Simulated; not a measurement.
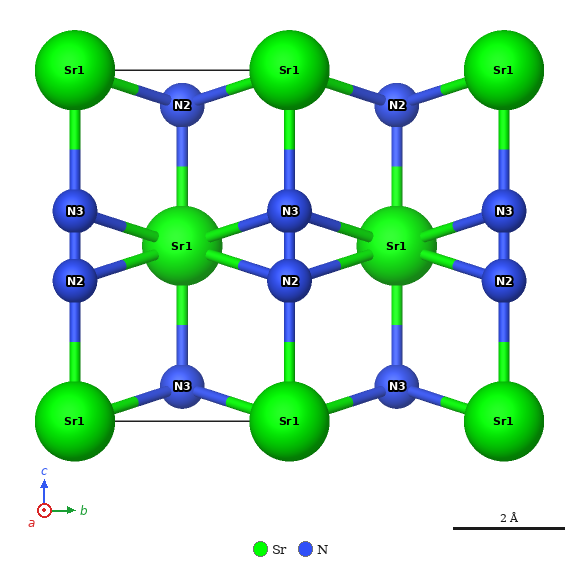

Starting structure of solid SrN2 (set up in I4/mmm). Style: ball-and-stick. Shown: the conventional cell (2 times the calculation's cell), repeated 1 × 2 × 1 with one cell outlined, along the a axis. Lengths and directions refer to the drawn axes.

Case: volume × 1.03, shape and atoms relaxed.

Method: DFT PBE, scalar-relativistic, plane waves, PAW.

The input:
```yaml
crystal:
  lattice:
    - [-1.9410311331, 1.9410311331, 3.175708891]
    - [1.9410311331, -1.9410311331, 3.175708891]
    - [1.9410311331, 1.9410311331, -3.175708891]
  atoms:
    - { symbol: Sr, position: [0.0, 0.0, 0.0] }
    - { symbol: "N", position: [0.4006304863, 0.4006304863, 0.0] }
    - { symbol: "N", position: [0.5993695137, 0.5993695137, 0.0] }
basis:
  ecutwfc: 420
kpoints:
  mp_grid: { grid: [16, 16, 16] }
hamiltonian:
  xc: pbe
scf:
  occupations: { method: gaussian, width: 0.1 }
output:
  forces: true
  stress: true
  eigenvalues: true
relax:
  adjacent_minimum: "off"
  f_tol: 0.01
  max_steps: 30
  cell: { stress_tol: 0.1, fix: [volume] }
```

Command:
```bash
dft run input.yaml --threads 1 --pin off --max-ram 2560MiB --backend cpu --events-out ev --progress --plain --runs-dir out
```

**What does the optimiser find from here?**

The atoms keep their places relative to the cell (all moves are under 0.005 Å). The drawn cell changes at constant volume: a = b 3.882 → 3.891 Å (+0.2 %), c 6.351 → 6.323 Å (−0.5 %). Among the contacts that change: N2–N3 1.262 → 1.250 Å, Sr1–N2 2.545 → 2.536 Å, Sr1–N2 (another image) 2.817 → 2.821 Å. The space group stays I4/mmm (No. 139). After 3 accepted moves (4 points after the start) the energy has fallen by 1.4 meV per atom. Largest force component: 0.62 eV/Å at the start, 0.00019 eV/Å at the end. Pressure: −2.76 GPa at the start and −1.80 GPa at the end. At 1 point the geometry stayed and the basis and grid were re-selected for the new cell (energy shift of less than 0.05 meV per atom at most each time).

Step by step:

```tsv
step	E − E(0), meV/atom	largest force component, eV/Å	pressure, GPa	note
0	0.00	0.6160	-2.76	
1	-1.19	0.2797	-2.15	
2	-1.41	0.0378	-1.78	
3	-1.41	0.0004	-1.80	
4	-1.44	0.0002	-1.80	same geometry, new basis
```

Timing: the PBE fixed-volume relaxation behind this (3 atoms in its input) took 2.7 min on one thread of Intel Xeon at 2.5 GHz (Skylake/Cascade Lake), with a peak memory of 0.53 GiB. The host was shared, and the program was a development build.
